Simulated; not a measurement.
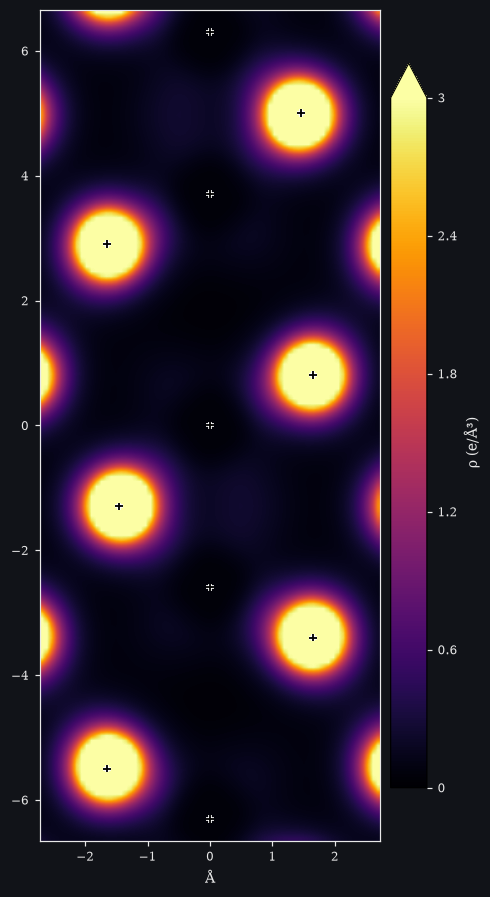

The valence electron density on a plane through atoms (crosses mark nuclei in the plane).

Method: DFT, r2SCAN, plane waves, PAW.

Candidates:
A. Al2O3, a = 4.76 Å, b = 4.76 Å, c = 12.60 Å, α = 90.00°, β = 90.00°, γ = 120.00°. Space group R-3c; started from the corundum prototype, which need not be the ambient phase; changed on purpose from its base cell (uniaxial z strain -3.0%); computed pressure about 8 GPa in this cell.
B. ZrO2, a = 5.05 Å, b = 5.12 Å, c = 5.44 Å, α = 90.00°, β = 99.03°, γ = 90.00°. Space group P2₁/c; a cell that goes back to a database of computed crystals (as listed there, or changed since), not necessarily the ambient phase; started from the database structure prototype, which need not be the ambient phase; changed on purpose from its base cell (epitaxial xy strain -2.0%); computed pressure about 5 GPa in this cell.
C. HfO2, a = 5.22 Å, b = 5.29 Å, c = 5.21 Å, α = 90.00°, β = 99.82°, γ = 90.00°. Space group P2₁/c; a cell that goes back to a database of computed crystals (as listed there, or changed since), not necessarily the ambient phase; started from the database structure prototype, which need not be the ambient phase; changed on purpose from its base cell (epitaxial xy strain +2.0%); computed pressure about −6 GPa in this cell.

Q: Which candidate gave the map?

A: Candidate A: Al2O3 on the (100) plane of the conventional cell, which holds Al and O. Al–O (1.84 Å): ρ at the midpoint is about 0.67 e/Å³. Al–O (1.95 Å): ρ at the midpoint is about 0.54 e/Å³.

Timing: 3 timed runs behind this (r2SCAN single point; inputs of 10 to 12 atoms) took 5.6 to 13 s of wall time each, on 2 threads of AMD EPYC 7R13 (Zen 3), plus one NVIDIA H100 GPU for 2 of the runs. The hosts were shared, and the program was a development build.
